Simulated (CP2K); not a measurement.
# Co: 6 runs along one coordinate

System: Co (P6₃/mmc, 2 atoms in the cell).
Method: Kohn-Sham DFT of a periodic cell, PBEsol, GTH-PBE with UZH-TZVP basis, spin-polarised (CP2K 2026.2).

The 6 runs differ only in the geometry, by an even scaling of the cell at fixed fractional positions. The structure derives from a Materials Project entry.

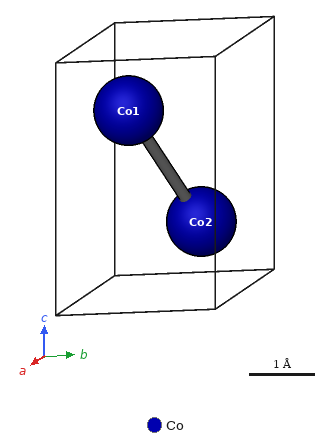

Figure 1. The structure of run 4 (ball-and-stick view of the cell of the calculation, seen slightly off an axis; atoms are numbered from 1 in the order of the input). An atom can appear more than once, as a periodic image.

## Input of run 4
```
&GLOBAL
  PROJECT co_eos
  RUN_TYPE ENERGY_FORCE
  PRINT_LEVEL LOW
&END GLOBAL
&FORCE_EVAL
  METHOD QS
  STRESS_TENSOR ANALYTICAL
  &DFT
    BASIS_SET_FILE_NAME BASIS_MOLOPT_UZH
    POTENTIAL_FILE_NAME POTENTIAL_UZH
    UKS T
    MULTIPLICITY 5
    WFN_RESTART_FILE_NAME previous-RESTART.kp
    &MGRID
      CUTOFF 850
      REL_CUTOFF 60
      NGRIDS 5
    &END MGRID
    &QS
      METHOD GPW
      EPS_DEFAULT 1.0E-10
    &END QS
    &KPOINTS
      SCHEME MONKHORST-PACK 12 12 7
      GAMMA_CENTERED T
      SYMMETRY T
      SYMMETRY_BACKEND SPGLIB
    &END KPOINTS
    &SCF
      SCF_GUESS RESTART
      EPS_SCF 1.0E-6
      MAX_SCF 150
      ADDED_MOS 16 20
      CHOLESKY OFF
      EPS_EIGVAL 1.0E-7
      &DIAGONALIZATION ON
        ALGORITHM STANDARD
      &END DIAGONALIZATION
      &MIXING ON
        METHOD PULAY_MIXING
        ALPHA 0.4
        BETA 1.5
        NBUFFER 6
      &END MIXING
      &SMEAR ON
        METHOD FERMI_DIRAC
        ELECTRONIC_TEMPERATURE [K] 580.226
      &END SMEAR
    &END SCF
    &XC
      &XC_FUNCTIONAL
        &PBE
          PARAMETRIZATION PBESOL
        &END PBE
      &END XC_FUNCTIONAL
    &END XC
    &PRINT
      &KPOINTS ON
      &END KPOINTS
      &MULLIKEN ON
      &END MULLIKEN
      &MO ON
        ENERGIES T
        OCCUPATION_NUMBERS T
        &EACH
          QS_SCF 0
        &END EACH
        ADD_LAST NUMERIC
      &END MO
    &END PRINT
  &END DFT
  &SUBSYS
    &CELL
      A 2.4883712406 0.0000000000 0.0000000000
      B -1.2441856203 2.1549927084 0.0000000000
      C 0.0000000000 0.0000000000 4.0477749493
      PERIODIC XYZ
    &END CELL
    &COORD
      SCALED
      Co  0.6666666667 0.3333333333 0.7500000000
      Co  0.3333333333 0.6666666667 0.2500000000
    &END COORD
    &KIND Co
      BASIS_SET TZVP-MOLOPT-PBE-GTH-q17
      POTENTIAL GTH-PBE-q17
      MAGNETIZATION 2.0
    &END KIND
    &PRINT
      &ATOMIC_COORDINATES ON
      &END ATOMIC_COORDINATES
      &CELL ON
      &END CELL
    &END PRINT
  &END SUBSYS
  &PRINT
    &FORCES ON
    &END FORCES
    &STRESS_TENSOR ON
    &END STRESS_TENSOR
  &END PRINT
&END FORCE_EVAL
```

Command:
```bash
OMP_NUM_THREADS=1 cp2k.psmp -i co_eos.inp -o co_eos.out
```

Lattice vectors (Å) and fractional positions of run 4:
```
   2.488371    0.000000    0.000000
  -1.244186    2.154993    0.000000
   0.000000    0.000000    4.047775
Co  0.666667  0.333333  0.750000
Co  0.333333  0.666667  0.250000
```

Run 2 differs from it as follows:
```diff
-      A 2.4883712406 0.0000000000 0.0000000000
-      B -1.2441856203 2.1549927084 0.0000000000
-      C 0.0000000000 0.0000000000 4.0477749493
+      A 2.4385904036 0.0000000000 0.0000000000
+      B -1.2192952018 2.1118812389 0.0000000000
+      C 0.0000000000 0.0000000000 3.9667976331
```

## Results, with one run withheld

| run | volume per atom (Å³) | free energy per atom, from the lowest run given (meV) | pressure (GPa) |
| --- | --- | --- | --- |
| 1 | 10.002 | 15.98 | 11.72 |
| 2 | 10.215 | ? | ? |
| 3 | 10.427 | 0.00 | 0.71 |
| 4 | 10.853 | 10.38 | −8.23 |
| 5 | 11.066 | 23.89 | −12.04 |
| 6 | 11.279 | 42.16 | −15.40 |

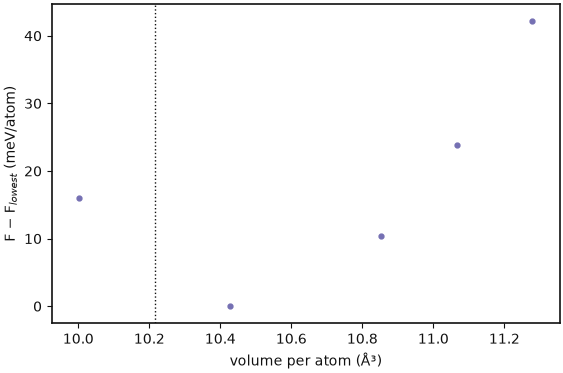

Figure 2. Free energy per atom of the runs given; the dotted line marks run 2.

What should run 2 give?

A cubic polynomial in V^(−2/3) (the Birch–Murnaghan form), fitted to the 5 runs given, misses them by at most 0.01 meV per atom. With x = V^(−2/3) − 0.20583 Å⁻², it reads F = 4.2443 − 2630.2 x + 4.0002e+05 x² + 2.2399e+05 x³ (meV per atom). At run 2 it gives 4.32 meV per atom, and the run itself gives 4.34. The slope of the fit gives a pressure −dF/dV of 5.91 GPa there, and the run prints 5.92 GPa. The fit has its minimum at 10.458 Å³ per atom, where V d²F/dV² gives 240 GPa. Cell shape and fractional positions are held, so this is the stiffness under even scaling; the relaxed bulk modulus wasn't computed.

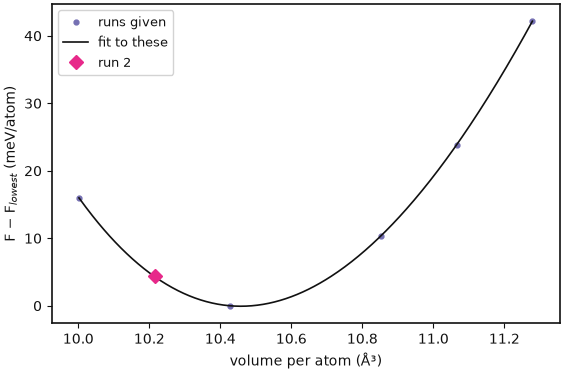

Figure 3. The fit and the withheld run.

## Some lines of the output (run 2)
```
[...]
 CELL| Volume [angstrom^3]:                                            20.429061
 CELL_REF| Volume [angstrom^3]:                                        20.429061
                        Smear method:                                FERMI_DIRAC
  Step     Update method      Time    Convergence         Total energy    Change
  Fermi energy:                                                 0.54256686182559
  Total energy:                                              -290.38056277520673
  Total energy (extrapolated to T->0):                       -290.38029120301178
 MO| E(Fermi):            0.542567 a.u.         14.763995 eV
```

Time and hardware: 6 timed runs behind this (PBEsol single point; inputs of 2 atoms) needed 2.7 to 3.6 min of wall time each (median 3 min), on one thread of Arm Neoverse V1. The hosts were shared with other jobs, which can slow a run.
